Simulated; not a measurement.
**Single-point calculation, with input and output: FeCo (part 1 of 2)**

FeCo (slab, 8 atoms in the cell), computed with DFT PBEsol, scalar-relativistic, plane waves, PAW, spin-polarised.

The structure derives from an entry of the Crystallography Open Database. It belongs to a series of runs on one base structure; here: (1 0 0) slab cut from the bulk. Figures and captions count atoms from 1; the log counts them from 0 in places.

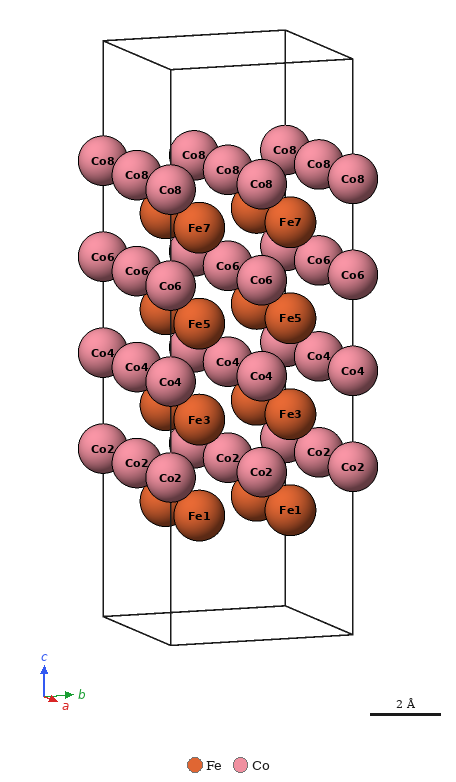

The input geometry (spheres-only view of the 2 × 2 repeat of the cell, with the vacuum cut short, seen slightly off an axis; atoms are numbered from 1 in the order of the input). An atom can appear more than once, as a periodic image.

### Input file
```yaml
crystal:
  lattice:
    - [2.800416293, 0.0, 0.0]
    - [0.0, 2.800416293, 0.0]
    - [0.0, 0.0, 24.8014570255]
  atoms:
    - { symbol: Fe, position: [0.5, 0.5, 0.3024015884], spin: 2.99 }
    - { symbol: Co, position: [0.0, 0.0, 0.3588582775], spin: 1.98 }
    - { symbol: Fe, position: [0.5, 0.5, 0.4153149665], spin: 2.99 }
    - { symbol: Co, position: [0.0, 0.0, 0.4717716555], spin: 1.98 }
    - { symbol: Fe, position: [0.5, 0.5, 0.5282283445], spin: 2.99 }
    - { symbol: Co, position: [0.0, 0.0, 0.5846850335], spin: 1.98 }
    - { symbol: Fe, position: [0.5, 0.5, 0.6411417225], spin: 2.99 }
    - { symbol: Co, position: [0.0, 0.0, 0.6975984116], spin: 1.98 }
basis:
  ecutwfc: 420
kpoints:
  mp_grid: { grid: [12, 12, 1] }
hamiltonian:
  xc: pbesol
scf:
  occupations: { method: gaussian, width: 0.1 }
output:
  forces: true
  stress: true
  eigenvalues: true
  populations: true
magnetization:
  spin_polarized: true
efield:
  axis: 3
  dipole_correction: true
  ramp_width: 0.04
```

Run as:
```bash
dft run input.yaml --threads 2 --pin off --max-ram 5120MiB --backend cpu --events-out ev --progress --plain --runs-dir out
```

### The program's output
```
Engine: dft, x86_64-unknown-linux-gnu
Pseudopotentials: kind: paw
Pseudopotential: Fe, paw, valence charge 16, recommended cutoff 420 eV (normal), Fe.paw
Pseudopotential: Co, paw, valence charge 17, recommended cutoff 420 eV (normal), Co.paw
Functional definition: PBEsol
  exchange = pbesol_x
  correlation = pbesol_c
Crystal: 8 atoms, lattice volume = 194.501 Å³
Basis set: ecut = 420 eV, 3863 PW (Γ), exchange–correlation on 40×40×360 points (8 copies of the dense FFT grid, shifted against one another)
Bands: 92, of which v1, the nominal top of the filled ones, is band 66 counted from 1 (65 counted from 0)
Symmetry: 8 space group operations
k-points: 28 of 144
Non-local potential: Fe, projectors of the file, l = 0: 3, l = 1: 2, l = 2: 3, l = 3: 1
Non-local potential: Co, projectors of the file, l = 0: 3, l = 1: 2, l = 2: 3, l = 3: 1
PAW form: soft (Blöchl's): semilocal exchange-correlation on the pseudo side does not see the compensation charge
PAW frozen core: Fe, regenerated for the run's functional, and the local potential with it (the file was generated under x = pbe(κ = 0.804, μ = 0.2195149727645171), c = pbe(β = 0.06672455060314922))
PAW frozen core: Co, regenerated for the run's functional, and the local potential with it (the file was generated under x = pbe(κ = 0.804, μ = 0.2195149727645171), c = pbe(β = 0.06672455060314922))
PAW one-centre angular grid: Fe, 590 points (default); XC on 64 Gauss nodes
PAW one-centre angular grid: Co, 590 points (default); XC on 64 Gauss nodes
Initial density: superposition of atomic densities (neutral atoms: chi_scale 0, normalization atom)
Starting moments: Σ|m| = 19.88 μB on 8 of 8 sites
Initial wavefunctions: pseudopotential atomic-orbital guess
Functional: x = pbesol(κ = 0.804, μ = 0.12345679012345678), c = pbesol(β = 0.046)
SCF iter   1: F=—  HF=-38163.744368 eV  |F-HF|=—  |Δ(HF+E_count)|=         —  Δρ=6.27e-2 (↑3.22e-2 ↓6.27e-2)  dr2=2.23e1  dr2_m=1.69e0  M=18.969 μB ∫|m|=19.213 μB  β_m=1.00  ethr=3.10e-3  p=0.000 e·Å  D=1.63e-6 V/Å  ΔV_dip=-0.00 eV  dr2_dipole=5.74e-1  V_vac-E_F(+/−)=7.34/7.34 eV  ⟨swp⟩=9.4  Hψ=25701  notcnv=0  defer=244
Mixer restart at iter 1: flushing history
efield: sawtooth ramp at fractional position 0.9800 (placed from the atoms, in the widest stretch of the axis that holds none; the zero of the levels goes with the place), width 0.0400; the density the first Hamiltonian is built on has a dipole p = 0.000 e·Å; the dipole correction subtracts the counter field D = 1.63e-6 V/Å, which shifts the + side's vacuum level by -0.00 eV against the − side's; the planar-averaged density in the ramp window peaks in size at 1.0e-5 e/Å³
preconditioner: auto → LDOS  [metal: Δε(μ)=0.007 eV  Ē_g=7.907 eV  σ=0.100 eV  W_gap=0.04  n_scr=56 (ndim 8)  ℏωp=22.0 eV  f_vac=0.484  D(μ)=7.19/eV (n_scr^D=64)]
spin=Collinear: LDOS preconditioning applied to the charge; magnetization (m = ρ↑ − ρ↓) channel mixes plain (no charge-response kernel on spin).
SCF iter   2: F=—  HF=-38160.062825 eV  |F-HF|=—  |Δ(HF+E_count)|=    3.68e0  Δρ=1.92e-2 (↑1.92e-2 ↓1.36e-2)  dr2=3.06e0  dr2_m=2.88e-1  M=18.999 μB ∫|m|=19.598 μB  β_m=0.32  ethr=3.10e-3  p=-0.004 e·Å  D=-3.47e-3 V/Å  ΔV_dip=0.09 eV  dr2_dipole=2.58e-1  V_vac-E_F(+/−)=5.77/5.69 eV  ⟨swp⟩=3.6  Hψ=10775  notcnv=0  defer=641
density mixer auto → msr1: a metal under ldos (density of states about μ 2.42 of a free-electron gas's, 56 screened modes)
SCF iter   3: F=—  HF=-38162.073318 eV  |F-HF|=—  |Δ(HF+E_count)|=    2.01e0  Δρ=1.51e-2 (↑1.51e-2 ↓1.26e-2)  dr2=4.91e-1  dr2_m=2.73e-1  M=18.704 μB ∫|m|=19.416 μB  β_m=0.49  ethr=2.32e-3  p=-0.002 e·Å  D=-1.73e-3 V/Å  ΔV_dip=0.04 eV  dr2_dipole=8.27e-2  V_vac-E_F(+/−)=4.97/4.93 eV  ⟨swp⟩=2.4  Hψ=6645  notcnv=0  defer=642
SCF iter   4: F=—  HF=-38164.069373 eV  |F-HF|=—  |Δ(HF+E_count)|=    2.00e0  Δρ=9.14e-3 (↑7.64e-3 ↓9.14e-3)  dr2=1.43e-1  dr2_m=8.53e-2  M=18.374 μB ∫|m|=19.174 μB  β_m=0.58  ethr=3.72e-4  p=-0.002 e·Å  D=-1.58e-3 V/Å  ΔV_dip=0.04 eV  dr2_dipole=1.22e-3  V_vac-E_F(+/−)=4.42/4.38 eV  ⟨swp⟩=2.6  Hψ=8235  notcnv=0  defer=635
SCF iter   5: F=—  HF=-38164.557321 eV  |F-HF|=—  |Δ(HF+E_count)|=   4.88e-1  Δρ=3.26e-3 (↑2.11e-3 ↓3.26e-3)  dr2=5.00e-2  dr2_m=5.23e-3  M=18.212 μB ∫|m|=19.011 μB  β_m=0.79  ethr=1.08e-4  p=-0.001 e·Å  D=-5.37e-4 V/Å  ΔV_dip=0.01 eV  dr2_dipole=1.62e-3  V_vac-E_F(+/−)=4.38/4.37 eV  ⟨swp⟩=2.3  Hψ=9953  notcnv=0  defer=635
SCF iter   6: F=—  HF=-38164.634156 eV  |F-HF|=—  |Δ(HF+E_count)|=   7.68e-2  Δρ=2.45e-3 (↑2.45e-3 ↓1.89e-3)  dr2=2.19e-2  dr2_m=5.15e-4  M=18.117 μB ∫|m|=18.962 μB  β_m=0.68  ethr=3.79e-5  p=-0.001 e·Å  D=-6.93e-4 V/Å  ΔV_dip=0.02 eV  dr2_dipole=2.43e-5  V_vac-E_F(+/−)=4.20/4.19 eV  ⟨swp⟩=2.3  Hψ=9856  notcnv=0  defer=640
SCF iter   7: F=—  HF=-38164.628047 eV  |F-HF|=—  |Δ(HF+E_count)|=   6.11e-3  Δρ=1.23e-3 (↑1.23e-3 ↓1.07e-3)  dr2=6.22e-3  dr2_m=8.51e-5  M=18.098 μB ∫|m|=18.954 μB  β_m=0.56  ethr=1.66e-5  p=-0.001 e·Å  D=-1.09e-3 V/Å  ΔV_dip=0.03 eV  dr2_dipole=8.76e-8  V_vac-E_F(+/−)=4.15/4.12 eV  ⟨swp⟩=2.9  Hψ=10209  notcnv=0  defer=639
SCF iter   8: F=—  HF=-38164.627303 eV  |F-HF|=—  |Δ(HF+E_count)|=   7.45e-4  Δρ=2.53e-4 (↑2.53e-4 ↓2.26e-4)  dr2=4.61e-4  dr2_m=1.11e-5  M=18.104 μB ∫|m|=18.959 μB  β_m=0.67  ethr=4.71e-6  p=-0.001 e·Å  D=-1.36e-3 V/Å  ΔV_dip=0.03 eV  dr2_dipole=4.85e-6  V_vac-E_F(+/−)=4.15/4.12 eV  ⟨swp⟩=3.1  Hψ=8901  notcnv=0  defer=638
SCF iter   9: F=—  HF=-38164.627596 eV  |F-HF|=—  |Δ(HF+E_count)|=   2.93e-4  Δρ=1.48e-4 (↑1.30e-4 ↓1.48e-4)  dr2=1.05e-4  dr2_m=9.81e-6  M=18.108 μB ∫|m|=18.964 μB  β_m=0.65  ethr=3.49e-7  p=-0.002 e·Å  D=-1.91e-3 V/Å  ΔV_dip=0.05 eV  dr2_dipole=8.83e-6  V_vac-E_F(+/−)=4.14/4.10 eV  ⟨swp⟩=2.0  Hψ=7282  notcnv=0  defer=638
SCF iter  10: F=—  HF=-38164.627606 eV  |F-HF|=—  |Δ(HF+E_count)|=   1.00e-5  Δρ=9.36e-5 (↑7.81e-5 ↓9.36e-5)  dr2=3.44e-5  dr2_m=2.74e-6  M=18.109 μB ∫|m|=18.966 μB  β_m=0.60  ethr=7.99e-8  p=-0.002 e·Å  D=-2.31e-3 V/Å  ΔV_dip=0.06 eV  dr2_dipole=4.99e-7  V_vac-E_F(+/−)=4.14/4.08 eV  ⟨swp⟩=2.1  Hψ=7324  notcnv=0  defer=638
SCF iter  11: F=—  HF=-38164.627616 eV  |F-HF|=—  |Δ(HF+E_count)|=   1.03e-5  Δρ=3.73e-5 (↑3.73e-5 ↓3.72e-5)  dr2=5.42e-6  dr2_m=8.73e-7  M=18.111 μB ∫|m|=18.967 μB  β_m=0.59  ethr=2.60e-8  p=-0.003 e·Å  D=-2.50e-3 V/Å  ΔV_dip=0.06 eV  dr2_dipole=1.89e-6  V_vac-E_F(+/−)=4.14/4.07 eV  ⟨swp⟩=2.5  Hψ=9140  notcnv=0  defer=638
SCF iter  12: F=—  HF=-38164.627616 eV  |F-HF|=—  |Δ(HF+E_count)|=   1.30e-7  Δρ=1.73e-5 (↑1.24e-5 ↓1.73e-5)  dr2=8.34e-7  dr2_m=1.24e-7  M=18.111 μB ∫|m|=18.967 μB  β_m=0.68  ethr=4.10e-9  p=-0.003 e·Å  D=-2.61e-3 V/Å  ΔV_dip=0.06 eV  dr2_dipole=1.70e-7  V_vac-E_F(+/−)=4.14/4.07 eV  ⟨swp⟩=3.3  Hψ=9490  notcnv=0  defer=638
SCF iter  13: F=—  HF=-38164.627616 eV  |F-HF|=—  |Δ(HF+E_count)|=   5.10e-7  Δρ=1.22e-5 (↑1.11e-5 ↓1.22e-5)  dr2=5.55e-7  dr2_m=5.57e-8  M=18.111 μB ∫|m|=18.967 μB  β_m=0.61  ethr=6.32e-10  p=-0.003 e·Å  D=-2.67e-3 V/Å  ΔV_dip=0.07 eV  dr2_dipole=2.70e-8  V_vac-E_F(+/−)=4.14/4.07 eV  ⟨swp⟩=2.4  Hψ=9372  notcnv=0  defer=638
SCF iter  14: F=—  HF=-38164.627616 eV  |F-HF|=—  |Δ(HF+E_count)|=   7.91e-8  Δρ=3.64e-6 (↑2.01e-6 ↓3.64e-6)  dr2=4.08e-8  dr2_m=6.16e-9  M=18.111 μB ∫|m|=18.967 μB  β_m=0.67  ethr=4.20e-10  p=-0.003 e·Å  D=-2.71e-3 V/Å  ΔV_dip=0.07 eV  dr2_dipole=3.01e-9  V_vac-E_F(+/−)=4.14/4.07 eV  ⟨swp⟩=2.1  Hψ=8987  notcnv=0  defer=638
SCF iter  15: F=-38164.627616 eV  HF=-38164.627616 eV  |F-HF|=3.18e-8  |Δ(HF+E_count)|=   2.54e-8  Δρ=3.10e-6 (↑2.30e-6 ↓3.10e-6)  dr2=4.42e-8  dr2_m=1.87e-9  M=18.111 μB ∫|m|=18.967 μB  ethr=3.09e-11  p=-0.003 e·Å  D=-2.74e-3 V/Å  ΔV_dip=0.07 eV  dr2_dipole=7.49e-13  V_vac-E_F(+/−)=4.14/4.07 eV  ⟨swp⟩=12.2  Hψ=30035  notcnv=0
SCF 1 converged in 15 iterations: F = -38164.627616 eV  dr2 = 4.42e-8
  greatest PAW one-centre occupation: 1.003 electrons in one spin orbital (limit 2), on the Fe atom at site 0 (counted from 0), in its partial waves of l = 1
```

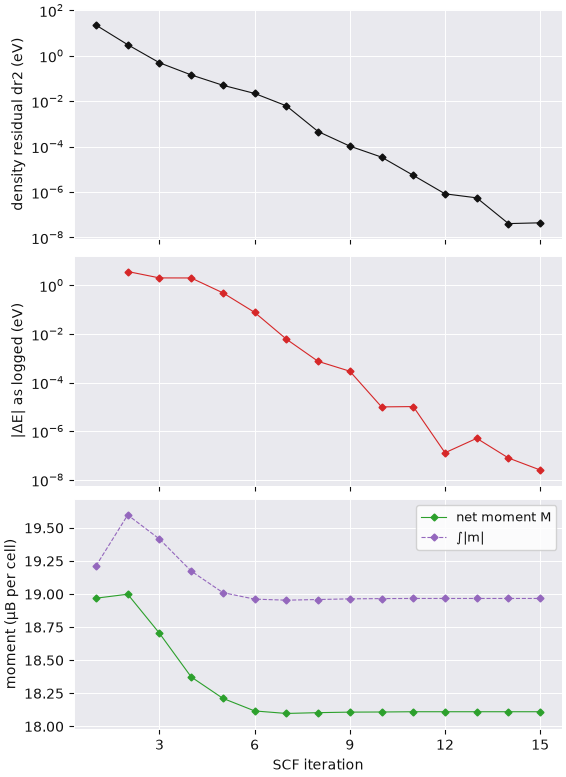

Convergence of the self-consistent field: density residual dr2, size of the energy change and magnetic moment against the SCF iteration. The residual falls almost steadily, with no more than small rises. The net moment goes from 19.0 to 18.1 μB per cell.

```
SCF converged after 15 iterations
Magnetization: 18.1106 μB (75.0553 up, 56.9447 down)
Absolute magnetization: 18.9689 μB (∫|ρ↑−ρ↓|, with the PAW one-centre terms)
Spin contamination: 0.2897 ħ² per cell (⟨S²⟩ above its minimum at these occupations)
Per-site moments (μB) at R_I (Å): [(2.9109588195726404, 1.0004080564803561), (1.77746640359325, 1.000408055889692), (2.7228768120431344, 1.000408055889692), (1.7909335373639619, 1.0004080558896917), (2.712213434390334, 1.0004080558896917), (1.776439350637171, 1.000408055889692), (2.633495233818867, 1.000408055889692), (1.8501710577851458, 1.0004080564803566)]
Free energy (F): -38164.627616 eV
Harris-Foulkes:  -38164.627616 eV  (|F-HF|=3.18e-8)
Internal energy: -38164.592392 eV  (E = F + TS)
E sigma→0 (E₀):  -38164.610004 eV
Entropy (-TS):   -0.035224 eV (-4.403 meV/atom)
Fermi energy:    6.489981 eV
Dipole field:    D = -0.002738 V/Å  (p = -0.002943 e·Å, saw-weighted, corrected)
Work function:   Φ+ = 4.1367 eV   Φ− = 4.0688 eV
Levels:          The Fermi level and band energies are counted from a zero that moves with the ramp; work functions are not
--- Per-component energies (eV) ---
  E_band       = -3460.117010
  E_kinetic    = 3207.206940
  E_local      = -271258.202544  (includes V_loc(G=0)·N_el)
  E_nonlocal   = 2718.256939
  E_hartree    = 133220.241181
  E_xc         = -1093.156908
  E_vxc        = -1415.288755  (∫ρ·V_xc dr)
  E_paw        = -11279.671381  (= ΣΔE_a)
  E_vpaw       = -3152.650000  (= ΣTr[D̂ρ^β])
  E_aug_tail   = 0.003745  (compensation charges beyond the density's cutoff)
  E_efield     = 0.000004  (sawtooth field / dipole correction)
  E_vefield    = 0.007675  (∫n·V_field dr)
  E_ewald      = 106319.259147
  E_core_change = 1.470484  (= ΣΔE_core)
  E_smearing   = -0.035224  (= −TS)
  E_closure    = -0.000000  (closes the sum)
  Σ components = -38164.627616   (vs F -38164.627616, Δ=0.00e0)
--- Forces (eV/Å), atoms counted from 1 ---
  atom   1  Fe     0.00000000    -0.00000000     0.31529995
  atom   2  Co    -0.00000000     0.00000000    -0.36581941
  atom   3  Fe     0.00000000     0.00000000     0.06109035
  atom   4  Co    -0.00000000     0.00000000    -0.09719517
  atom   5  Fe     0.00000000    -0.00000000     0.20138397
  atom   6  Co    -0.00000000    -0.00000000    -0.25252003
  atom   7  Fe     0.00000000     0.00000000     1.18283513
  atom   8  Co    -0.00000000     0.00000000    -1.04509989
  max |Σ_I F_I| component: 2.51e-5 eV/Å
```

Cost: the PBEsol single point behind this (8 atoms in its input) needed 91 s (wall time) on 2 threads of Intel Xeon Platinum 8259CL (Skylake/Cascade Lake), with a peak memory of 1.1 GiB. The host was shared, so the time is rough. The program was a development build.
